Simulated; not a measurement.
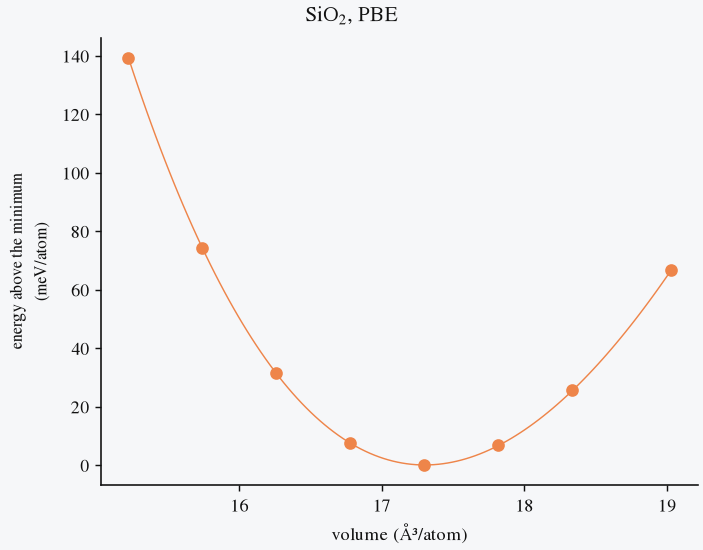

The figure shows the energy above the minimum against volume for SiO₂, space group P6_3/mmc (No. 194).

Starting cell:
```yaml
crystal:
  lattice:
    - [5.27603, 0.00000, 0.00000]
    - [-2.63802, 4.56918, 0.00000]
    - [0.00000, 0.00000, 8.61172]
  atoms:
    - { symbol: Si, position: [0.33333, 0.66667, 0.06244] }
    - { symbol: Si, position: [0.66667, 0.33333, 0.56244] }
    - { symbol: Si, position: [0.33333, 0.66667, 0.43756] }
    - { symbol: Si, position: [0.66667, 0.33333, 0.93756] }
    - { symbol: O, position: [0.33333, 0.66667, 0.25000] }
    - { symbol: O, position: [0.66667, 0.33333, 0.75000] }
    - { symbol: O, position: [0.50000, 0.00000, 0.00000] }
    - { symbol: O, position: [0.50000, 0.50000, 0.50000] }
    - { symbol: O, position: [0.00000, 0.50000, 0.00000] }
    - { symbol: O, position: [0.50000, 0.00000, 0.50000] }
    - { symbol: O, position: [0.50000, 0.50000, 0.00000] }
    - { symbol: O, position: [0.00000, 0.50000, 0.50000] }
```

How it was computed, with an electronic-structure code: third-order Birch-Murnaghan fit to density functional energies at scaled volumes of the given relaxed cell, shape and atoms relaxed at each volume (as far as symmetry leaves them free); energies count from the fitted minimum; plane waves with PAW datasets, Γ-centred k mesh. Level: PBE, no spin polarisation.

wave cutoff 420 eV; k mesh 6×6×4; occupations Gaussian; smearing width 0.02 eV.

From this curve and the settings, what does the calculation give for the pressure and gap on the k mesh at the same points?

The pressure falls from 23.86 GPa at volume 15.224 Å³/atom to −11.39 GPa at 19.030 Å³/atom, and changes sign near 17.30 Å³/atom. The gap on the k mesh stays open and runs from 5.669 eV at volume 15.224 Å³/atom to 4.722 eV at 19.030 Å³/atom.

```json
{"volume (Å³/atom)": "15.224", "pressure (GPa)": "23.86", "gap on the k mesh (eV)": "5.669"}
{"volume (Å³/atom)": "15.743", "pressure (GPa)": "16.48", "gap on the k mesh (eV)": "5.628"}
{"volume (Å³/atom)": "16.262", "pressure (GPa)": "10.14", "gap on the k mesh (eV)": "5.568"}
{"volume (Å³/atom)": "16.781", "pressure (GPa)": "4.70", "gap on the k mesh (eV)": "5.485"}
{"volume (Å³/atom)": "17.300", "pressure (GPa)": "0.01", "gap on the k mesh (eV)": "5.371"}
{"volume (Å³/atom)": "17.819", "pressure (GPa)": "-4.03", "gap on the k mesh (eV)": "5.221"}
{"volume (Å³/atom)": "18.338", "pressure (GPa)": "-7.51", "gap on the k mesh (eV)": "5.033"}
{"volume (Å³/atom)": "19.030", "pressure (GPa)": "-11.39", "gap on the k mesh (eV)": "4.722"}
```

Limits of the calculation: xc potential rough in thin density.

Wall times with 12 atoms in the input, where recorded: PBE fixed-volume relaxation (7 runs), 12 to 16 s each; PBE cell relaxation, 28 s. They ran on 2 threads of Arm Neoverse V1. Launch command: `dft run input.yaml --threads 2 --pin off --max-ram 5120MiB --backend cpu --events-out ev --progress --plain --runs-dir out`. The times give a sense of scale, and aren't a controlled comparison. The hosts were shared, so the times are rough. The program was a development build.
